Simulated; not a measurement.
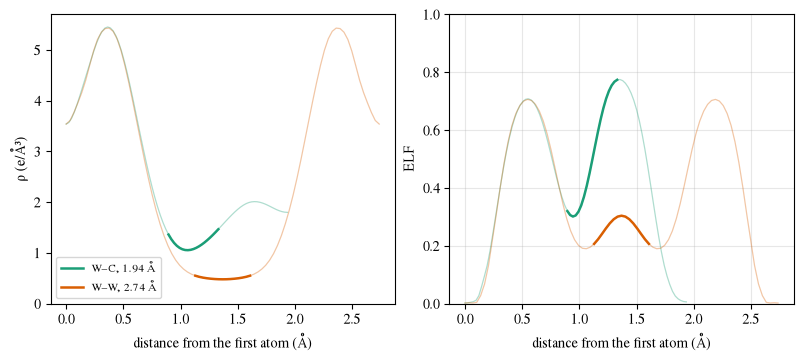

Figure. WC. Valence electron density and electron localisation function along straight lines between neighbouring atoms. Thin, pale parts lie inside the atomic spheres.

Space group I4/mmm; a cell that goes back to a database of computed crystals (as listed there, or changed since), not necessarily the ambient phase; computed pressure about 83 GPa in this cell.

Theory: DFT PBEsol, scalar-relativistic, plane waves, PAW.

The density is the valence pseudo-density of a PAW calculation; it isn't the true density close to the nuclei.

Question: What can be read from the curves?

Answer: W–C (1.94 Å): the density is about 1.1 e/Å³ at the midpoint; the ELF peaks at about 0.75 in the valence shell of C, 0.6 Å from its nucleus, and drops to about 0.30 between the two atoms.
W–W (2.74 Å): ρ at the midpoint is about 0.48 e/Å³; the ELF is about 0.30 at the midpoint.

The PBEsol single point behind this (2 atoms in its input) took 31 s of wall time on one thread of Arm Neoverse V1, with a peak memory of 0.58 GiB. The host was shared, so the time is rough. The program was a development build.
